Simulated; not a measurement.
# Single-point calculation of Zn11In8GaO24 (part 2 of 2)

Zn11In8GaO24 (defect cell, 44 atoms in the cell); DFT PBE, scalar-relativistic, plane waves, PAW, spin-polarised; cutoff 420 eV, 2×2×1 k-mesh, Gaussian smearing of 0.05 eV, collinear spins. The structure derives from a Materials Project entry.

### Output, continued
```
  k-point 0 ↑: bands = ["-11.8664", "-11.5607", "-11.5343", "-11.5332", "-10.3397", "-10.0484", "-9.9783", "-9.8804", "-9.8393", "-9.8352", "-9.7370", "-9.6371", "-9.6262", "-9.6058", "-9.5987", "-9.5310", "-9.4858", "-9.3917", "-9.3390", "-9.3246", "-9.2482", "-9.2418", "-9.2140", "-9.0698", "-6.5365", "-6.5363", "-6.0941", "-6.0714", "-6.0710", "-6.0390", "-6.0260", "-6.0259", "-5.9147", "-5.9139", "-5.8423", "-5.8178", "-5.8174", "-5.8071", "-5.8066", "-5.7881",
      "-5.7878", "-5.7787", "-5.6631", "-5.5357", "-5.5356", "-5.3898", "-5.3423", "-5.3417", "-5.2954", "-5.2916", "-5.2908", "-5.2723", "-5.2677", "-5.2664", "-5.2419", "-5.2401", "-5.2396", "-5.1736", "-5.0945", "-5.0928", "-5.0853", "-5.0821", "-5.0763", "-4.9534", "-4.9436", "-4.9394", "-4.4261", "-4.3998", "-4.3986", "0.5437", "0.6017", "0.6033", "1.5187", "1.7857", "1.8774", "1.8997", "1.9390", "1.9664", "1.9711", "1.9982",
      "2.0064", "2.0200", "2.0704", "2.1080", "2.1289", "2.2023", "2.2120", "2.2257", "2.2282", "2.2454", "2.2565", "2.2860", "2.2950", "2.3250", "2.3522", "2.3740", "2.4273", "2.4303", "2.4487", "2.4822", "2.5019", "2.5552", "2.5813", "2.5994", "2.6034", "2.6350", "2.6665", "2.6715", "2.6884", "2.7492", "2.7618", "2.7787", "2.8333", "2.8405", "2.8611", "2.8626", "2.9117", "2.9238", "2.9326", "2.9368",
      "2.9414", "2.9439", "2.9491", "2.9844", "3.0348", "3.0791", "3.0803", "3.1044", "3.1247", "3.1283", "3.1364", "3.1400", "3.2284", "3.2781", "3.3685", "3.3688", "3.4083", "3.4227", "3.4367", "3.4737", "3.4871", "3.7387", "3.8772", "3.9075", "3.9827", "4.0242", "4.0320", "4.1601", "4.5048", "4.5531", "4.6312", "4.6646", "4.6911", "4.8155", "4.8473", "4.8541", "4.9719", "5.0001", "5.0608", "5.1583",
      "5.1917", "5.2489", "5.3084", "5.4198", "5.4501", "5.4900", "5.4923", "5.6249", "5.6256", "5.7055", "5.8986", "5.9729", "5.9837", "6.0058", "6.0083", "6.1221", "6.1768", "6.1795", "6.2185", "6.2564", "6.2867", "6.3570", "6.3604", "6.5175", "6.5212", "6.5375", "6.5776", "6.5894", "6.6511", "6.6890", "6.7900", "6.8669", "6.8684", "6.8918", "7.1033", "7.1039", "7.5860", "9.4818", "9.8396", "11.2610",
      "11.4967", "11.8648", "11.8861", "11.9736", "12.1866", "12.2398", "12.2930", "12.3131", "12.4569", "12.4731", "12.6669", "12.7967", "12.8583"]
  k-point 1 ↑: bands = ["-11.7268", "-11.6665", "-11.5453", "-11.5321", "-10.2352", "-9.9604", "-9.9463", "-9.8399", "-9.8385", "-9.8288", "-9.7489", "-9.6999", "-9.6725", "-9.6273", "-9.5419", "-9.4950", "-9.4562", "-9.4413", "-9.4173", "-9.3545", "-9.2779", "-9.2488", "-9.2404", "-9.2178", "-6.3302", "-6.3163", "-6.3124", "-6.3020", "-6.1659", "-6.1478", "-5.9981", "-5.9877", "-5.9427", "-5.9383", "-5.9266", "-5.8932", "-5.8881", "-5.8218", "-5.8194", "-5.8103",
      "-5.7905", "-5.7870", "-5.7411", "-5.6365", "-5.5762", "-5.2634", "-5.2495", "-5.2388", "-5.2286", "-5.1953", "-5.1839", "-5.1786", "-5.1730", "-5.1712", "-5.1675", "-5.1483", "-5.1386", "-5.1301", "-5.1115", "-5.0875", "-5.0846", "-5.0698", "-5.0590", "-4.9255", "-4.9114", "-4.8445", "-4.8374", "-4.5844", "-4.5763", "0.9503", "0.9870", "1.4095", "1.6105", "1.7686", "1.9114", "1.9123", "1.9194", "1.9811", "2.0070", "2.0243",
      "2.0291", "2.0508", "2.0939", "2.1217", "2.1371", "2.1404", "2.1667", "2.1676", "2.2203", "2.2263", "2.2415", "2.2569", "2.3007", "2.3110", "2.3553", "2.3652", "2.3806", "2.3945", "2.4125", "2.4295", "2.5024", "2.5235", "2.5407", "2.5589", "2.6067", "2.6153", "2.6460", "2.6794", "2.7008", "2.7530", "2.7872", "2.8112", "2.8205", "2.8279", "2.8374", "2.8534", "2.8712", "2.8784", "2.8922", "2.8988",
      "2.9272", "2.9586", "2.9670", "2.9794", "3.0011", "3.0219", "3.0653", "3.0715", "3.0858", "3.1539", "3.1793", "3.2133", "3.2594", "3.2723", "3.3154", "3.3595", "3.5513", "3.5804", "3.6362", "3.7816", "3.9172", "3.9299", "3.9660", "4.0174", "4.0342", "4.0957", "4.0989", "4.1375", "4.2914", "4.3594", "4.4071", "4.4542", "4.6021", "4.6216", "4.7245", "4.7922", "4.8300", "4.8600", "4.9093", "4.9634",
      "5.1541", "5.1660", "5.2188", "5.2528", "5.3383", "5.3723", "5.4154", "5.4836", "5.5495", "5.6753", "5.7022", "5.7271", "5.7481", "5.7813", "5.8833", "5.9554", "5.9829", "6.0124", "6.0289", "6.0849", "6.1616", "6.2246", "6.2739", "6.3155", "6.3479", "6.4549", "6.5463", "6.5684", "6.5854", "6.6339", "6.7542", "6.7770", "6.7970", "6.8342", "6.8481", "6.9137", "9.7725", "9.7989", "10.7946", "10.7995",
      "11.2528", "11.3214", "11.9515", "12.0913", "12.0945", "12.3459", "12.5579", "12.5754", "12.7785", "12.8952", "13.0180", "13.1187", "13.4125"]
  k-point 2 ↑: bands = ["-11.7271", "-11.6659", "-11.5466", "-11.5312", "-10.2354", "-9.9601", "-9.9480", "-9.8488", "-9.8370", "-9.8017", "-9.7738", "-9.6920", "-9.6746", "-9.6248", "-9.5220", "-9.5156", "-9.4688", "-9.4527", "-9.3924", "-9.3559", "-9.2710", "-9.2495", "-9.2436", "-9.2213", "-6.3296", "-6.3170", "-6.3130", "-6.3014", "-6.1662", "-6.1478", "-5.9966", "-5.9888", "-5.9424", "-5.9391", "-5.9257", "-5.8940", "-5.8883", "-5.8224", "-5.8186", "-5.8101",
      "-5.7902", "-5.7872", "-5.7410", "-5.6366", "-5.5761", "-5.2557", "-5.2465", "-5.2436", "-5.2345", "-5.1923", "-5.1907", "-5.1777", "-5.1761", "-5.1712", "-5.1667", "-5.1431", "-5.1405", "-5.1313", "-5.1049", "-5.0932", "-5.0834", "-5.0698", "-5.0580", "-4.9184", "-4.9183", "-4.8528", "-4.8292", "-4.5823", "-4.5786", "0.9505", "0.9858", "1.4102", "1.6019", "1.7659", "1.9119", "1.9162", "1.9529", "1.9735", "1.9847", "2.0189",
      "2.0306", "2.0557", "2.0868", "2.1216", "2.1319", "2.1392", "2.1461", "2.1942", "2.2348", "2.2379", "2.2507", "2.2688", "2.2817", "2.3285", "2.3488", "2.3777", "2.3876", "2.3990", "2.4140", "2.4252", "2.5001", "2.5174", "2.5392", "2.5580", "2.5880", "2.6000", "2.6436", "2.6540", "2.6919", "2.7655", "2.7883", "2.8088", "2.8273", "2.8366", "2.8433", "2.8661", "2.8772", "2.8952", "2.8967", "2.9057",
      "2.9151", "2.9549", "2.9742", "2.9874", "2.9920", "3.0356", "3.0427", "3.0725", "3.0857", "3.1533", "3.1630", "3.1955", "3.2240", "3.2538", "3.3050", "3.3251", "3.5725", "3.6391", "3.6571", "3.7999", "3.8842", "3.9403", "3.9890", "4.0607", "4.0828", "4.1001", "4.1398", "4.1427", "4.1912", "4.3211", "4.3630", "4.4157", "4.5049", "4.6406", "4.7472", "4.8289", "4.8641", "4.9071", "4.9527", "4.9779",
      "5.0864", "5.1618", "5.1945", "5.3301", "5.3817", "5.3990", "5.4462", "5.4984", "5.5317", "5.5880", "5.6930", "5.7192", "5.7732", "5.8067", "5.8933", "5.9174", "5.9395", "5.9835", "6.0286", "6.0530", "6.1388", "6.2180", "6.2656", "6.2925", "6.3869", "6.4784", "6.5304", "6.5882", "6.6192", "6.6652", "6.7007", "6.7684", "6.8043", "6.8522", "6.8669", "6.9110", "9.7800", "9.8127", "10.7971", "10.8293",
      "11.2000", "11.2137", "11.9546", "12.0918", "12.2069", "12.4826", "12.5436", "12.5829", "12.6838", "12.8842", "13.0186", "13.1374", "13.3933"]
  k-point 3 ↓: bands = ["-11.7270", "-11.6661", "-11.5463", "-11.5314", "-10.2354", "-9.9601", "-9.9480", "-9.8488", "-9.8370", "-9.8017", "-9.7738", "-9.6920", "-9.6747", "-9.6247", "-9.5222", "-9.5155", "-9.4687", "-9.4528", "-9.3924", "-9.3559", "-9.2711", "-9.2494", "-9.2436", "-9.2213", "-6.3296", "-6.3169", "-6.3129", "-6.3015", "-6.1661", "-6.1479", "-5.9968", "-5.9887", "-5.9425", "-5.9389", "-5.9258", "-5.8939", "-5.8883", "-5.8223", "-5.8187", "-5.8101",
      "-5.7902", "-5.7872", "-5.7410", "-5.6367", "-5.5761", "-5.2557", "-5.2465", "-5.2435", "-5.2345", "-5.1923", "-5.1907", "-5.1777", "-5.1761", "-5.1712", "-5.1667", "-5.1431", "-5.1403", "-5.1313", "-5.1049", "-5.0932", "-5.0834", "-5.0698", "-5.0580", "-4.9184", "-4.9183", "-4.8529", "-4.8292", "-4.5823", "-4.5786", "0.9504", "0.9859", "1.4102", "1.6017", "1.7660", "1.9121", "1.9161", "1.9529", "1.9736", "1.9847", "2.0189",
      "2.0305", "2.0557", "2.0868", "2.1216", "2.1319", "2.1392", "2.1462", "2.1942", "2.2348", "2.2379", "2.2507", "2.2688", "2.2816", "2.3286", "2.3487", "2.3777", "2.3876", "2.3990", "2.4140", "2.4252", "2.5001", "2.5173", "2.5392", "2.5581", "2.5880", "2.6000", "2.6436", "2.6540", "2.6919", "2.7655", "2.7883", "2.8088", "2.8273", "2.8366", "2.8434", "2.8661", "2.8772", "2.8952", "2.8967", "2.9057",
      "2.9151", "2.9549", "2.9743", "2.9874", "2.9919", "3.0356", "3.0427", "3.0725", "3.0857", "3.1533", "3.1630", "3.1955", "3.2240", "3.2538", "3.3049", "3.3251", "3.5725", "3.6392", "3.6570", "3.7999", "3.8842", "3.9404", "3.9891", "4.0606", "4.0827", "4.1001", "4.1398", "4.1427", "4.1912", "4.3211", "4.3629", "4.4158", "4.5049", "4.6406", "4.7472", "4.8290", "4.8641", "4.9071", "4.9528", "4.9779",
      "5.0864", "5.1619", "5.1944", "5.3301", "5.3817", "5.3990", "5.4462", "5.4984", "5.5318", "5.5880", "5.6930", "5.7191", "5.7732", "5.8067", "5.8934", "5.9173", "5.9395", "5.9835", "6.0286", "6.0530", "6.1388", "6.2181", "6.2656", "6.2925", "6.3869", "6.4784", "6.5303", "6.5882", "6.6192", "6.6653", "6.7007", "6.7684", "6.8043", "6.8522", "6.8669", "6.9110", "9.7801", "9.8125", "10.7970", "10.8293",
      "11.1999", "11.2137", "11.9543", "12.0920", "12.2067", "12.4828", "12.5436", "12.5830", "12.6837", "12.8843", "13.0185", "13.1374", "13.3931"]
--- Löwdin populations: 44 sites ---
  site symbol       q [e]    m [muB]
     0     Ga     12.1072     0.0000
     1     Zn     10.5515     0.0000
     2     Zn     10.5515     0.0000
     3     Zn     10.5515     0.0000
     4     Zn     10.5919    -0.0000
     5     Zn     10.5965    -0.0000
     6     Zn     10.5965    -0.0000
     7     Zn     10.5946    -0.0000
     8     Zn     10.5865    -0.0000
     9     Zn     10.5900    -0.0000
    10     Zn     10.5900    -0.0000
    11     Zn     10.5903    -0.0000
    12     In     11.9275     0.0000
    13     In     11.9252     0.0000
    14     In     11.9252     0.0000
    15     In     11.9504    -0.0000
    16     In     11.9510    -0.0000
    17     In     11.9310     0.0000
    18     In     11.9310     0.0000
    19     In     11.9316     0.0000
    20      O      7.0990     0.0000
    21      O      6.8856    -0.0000
    22      O      6.8856    -0.0000
    23      O      6.8858    -0.0000
    24      O      7.2072    -0.0000
    25      O      7.2149    -0.0000
    26      O      7.2149    -0.0000
    27      O      7.2145    -0.0000
    28      O      6.7830     0.0000
    29      O      6.7818     0.0000
    30      O      6.7818     0.0000
    31      O      6.7818     0.0000
    32      O      7.0502     0.0000
    33      O      7.0731    -0.0000
    34      O      7.0731    -0.0000
    35      O      7.0728    -0.0000
    36      O      6.7019    -0.0000
    37      O      6.8513     0.0000
    38      O      6.8513     0.0000
    39      O      6.8500     0.0000
    40      O      6.8499     0.0000
    41      O      6.8501     0.0000
    42      O      6.8501     0.0000
    43      O      6.8553    -0.0000
  spilling = 0.006015 (of n_electrons = 393.000000)
--- Band densities, each state counted as filled ---
  window                                       electrons  max residual (eV)  cut levels
  e_range: [-0.25, 0.25]             2.000000 + 2.000000             1.3e-6           0
  e_range: [-1.2, 0]                 0.250000 + 0.250000             8.9e-7           0
  e_range: [0, 1.2]                  2.750000 + 2.750000             1.7e-6           0
```

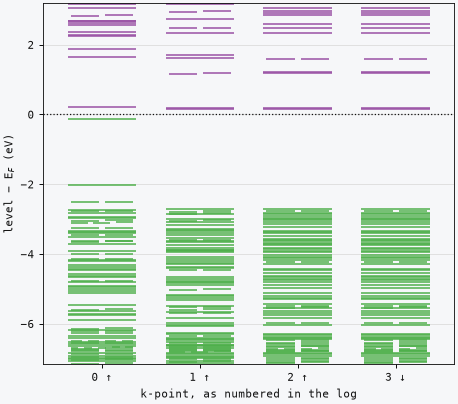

Figure 1. Kohn–Sham levels near the Fermi level (dotted) at the few k-points that the log prints; levels within 0.02 eV of each other stand side by side. The system is metallic on the full mesh.

### Results in brief

- outcome: converged
- electrons treated: 393
- free energy: −98697.3336 eV
- Fermi energy: 9.625 eV
- gap on the k-point mesh: none (metallic)
- net moment of the cell: 0.00 μB
- integrated absolute moment: 0.00 μB
- largest force (length of the vector): 0.039 eV/Å
- hardware: 4 threads of Arm Neoverse V1, 24 GiB of memory available, shared host
- wall time: 1.9 min (CPU time 7.4 min)
- peak memory: 3.4 GiB

### Notes

The program warns: no lower state was ruled out. The k-point mesh may be coarse for a cell of this size, so the results may not be converged.
